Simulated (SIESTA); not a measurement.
# Sn: 7 runs along one coordinate

System: Sn (Im-3m, 1 atom in the cell).
Method: Kohn-Sham DFT of a periodic cell, PBEsol, PseudoDojo 0.4 standard, converted to PSML, no spin polarisation (SIESTA 5.4.2).

The 7 runs differ only in the geometry, by an even scaling of the cell at fixed fractional positions. The structure derives from a Materials Project entry.

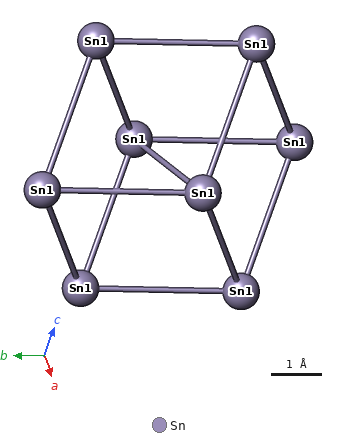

Figure 1. The structure of run 4 (ball-and-stick view of the cell of the calculation, seen at an oblique angle; atoms are numbered from 1 in the order of the input). An atom can appear more than once, as a periodic image.

**Input of run 4**
```
SystemName                      Sn
SystemLabel                     Sn
NumberOfSpecies                 1
NumberOfAtoms                   1
%block ChemicalSpeciesLabel
  1  50 Sn
%endblock ChemicalSpeciesLabel

LatticeConstant                 1.0 Ang
%block LatticeVectors
    -1.8946518192     1.8946518192     1.8946518192
     1.8946518192    -1.8946518192     1.8946518192
     1.8946518192     1.8946518192    -1.8946518192
%endblock LatticeVectors
AtomicCoordinatesFormat         Fractional
%block AtomicCoordinatesAndAtomicSpecies
     0.0000000000     0.0000000000     0.0000000000  1  Sn
%endblock AtomicCoordinatesAndAtomicSpecies

%block kgrid.MonkhorstPack
   10   0   0  0.0
    0  10   0  0.0
    0   0  10  0.0
%endblock kgrid.MonkhorstPack
XC.Functional                   GGA
XC.Authors                      PBEsol
PAO.BasisSize                   DZP
PAO.EnergyShift                 0.003 Ry
Mesh.Cutoff                     500 Ry
OccupationFunction              FD
ElectronicTemperature           0.05 eV
MaxSCFIterations                120
SCF.MustConverge                false
SCF.Mixer.Method                Pulay
SCF.Mixer.Weight                0.25
SCF.Mixer.History               8
SCF.DM.Tolerance                5.0e-05
SCF.H.Tolerance                 1.0e-03 eV
WriteForces                     true
Charge.Mulliken                 end
%block PAO.Basis
  Sn 4
  n=5 0 2
    6.406 0.000
  n=5 1 2
    8.599 0.000
  n=4 2 2
    3.767 0.000
  n=5 2 1
    8.599
%endblock PAO.Basis
```

Command:
```bash
siesta < Sn.fdf > Sn.out 2>&1
```

Lattice vectors (Å) and fractional positions of run 4:
```
  -1.894652    1.894652    1.894652
   1.894652   -1.894652    1.894652
   1.894652    1.894652   -1.894652
Sn  0.000000  0.000000  0.000000
```

Run 3 differs from it as follows:
```diff
-    -1.8946518192     1.8946518192     1.8946518192
-     1.8946518192    -1.8946518192     1.8946518192
-     1.8946518192     1.8946518192    -1.8946518192
+    -1.8819356520     1.8819356520     1.8819356520
+     1.8819356520    -1.8819356520     1.8819356520
+     1.8819356520     1.8819356520    -1.8819356520
```

**Results, with one run withheld**

| run | volume per atom (Å³) | free energy per atom, from the lowest run given (meV) | pressure (GPa) |
| --- | --- | --- | --- |
| 1 | 25.573 | 4.93 | 2.08 |
| 2 | 26.117 | 0.00 | 0.83 |
| 3 | 26.661 | ? | ? |
| 4 | 27.205 | 2.67 | −1.19 |
| 5 | 27.749 | 8.04 | −1.98 |
| 6 | 28.293 | 16.20 | −2.81 |
| 7 | 28.837 | 26.88 | −3.43 |

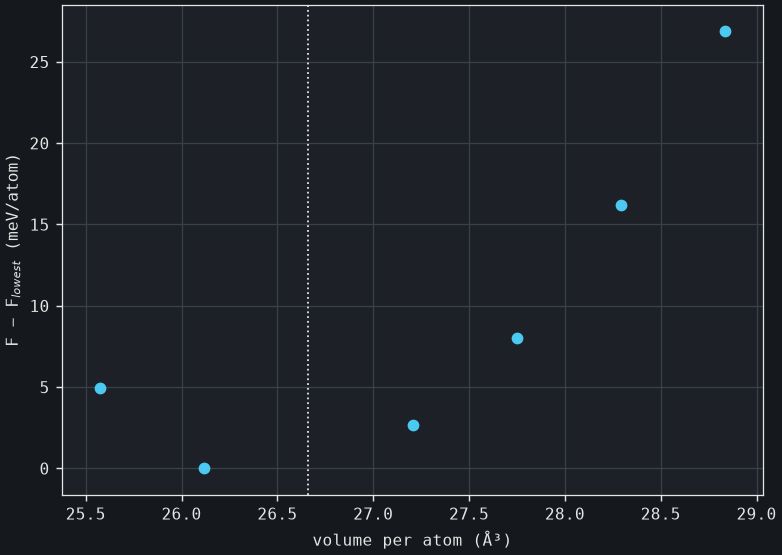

Figure 2. Free energy per atom of the runs given; the dotted line marks run 3.

Fit the runs given and predict run 3.

A cubic polynomial in V^(−2/3) (the Birch–Murnaghan form), fitted to the 6 runs given, misses them by at most 0.29 meV per atom. With x = V^(−2/3) − 0.11042 Å⁻², it reads F = 2.781 − 3139.6 x + 7.0638e+05 x² + 8.2494e+06 x³ (meV per atom). At run 3 it gives −0.42 meV per atom, and the run itself gives −0.92. The slope of the fit gives a pressure −dF/dV of −0.35 GPa there, and the run prints −0.25 GPa. The two needn't agree exactly: the fit is approximate, and the printed stress carries an error of its own. The fit has its minimum at 26.480 Å³ per atom, where V d²F/dV² gives 51.7 GPa: the bulk modulus at this level, since symmetry fixes the shape and the positions.

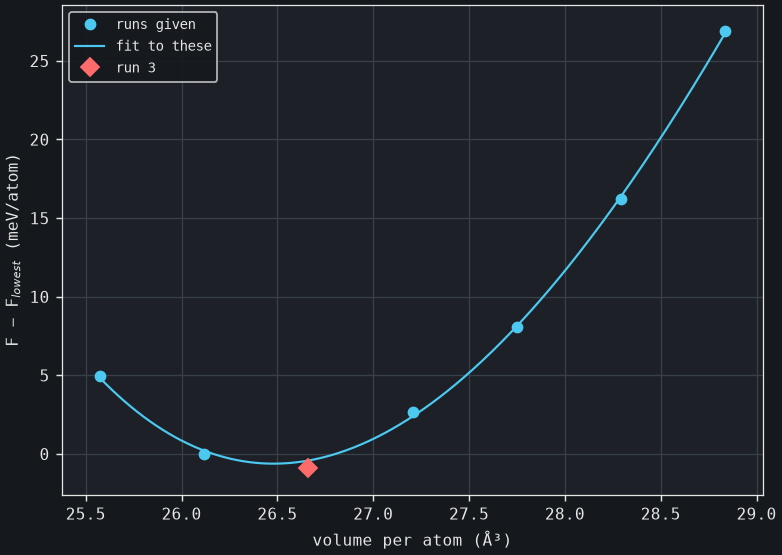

Figure 3. The fit and the withheld run.

**Some lines of the output (run 3)**
```
[...]
outcell: Cell volume (Ang**3)        :     26.6609
stepf: Fermi-Dirac step function
siesta: Etot    =     -2139.271608
siesta: FreeEng =     -2139.278260
        iscf     Eharris(eV)        E_KS(eV)     FreeEng(eV)     dDmax    Ef(eV) dHmax(eV)
siesta: E_KS(eV) =            -2139.3150
siesta: E_KS - E_eggbox =     -2139.3150
siesta: Etot    =     -2139.315024
siesta: FreeEng =     -2139.322037
siesta:         Fermi =      -4.404342
siesta: Cell volume =         26.660869 Ang**3
    Orbital volume contribution        =           1.463147 eV
```

Notes: Points of doubt noted for this run: mulliken charges mean little with such far-reaching orbitals. With a small basis of atomic orbitals these values can differ much from converged plane-wave results.

Run times: 7 timed runs behind this (PBEsol single point) took 18 to 21 s of wall time each (median 19 s), on one thread of Arm Neoverse V2. The hosts were shared, so the times are rough.
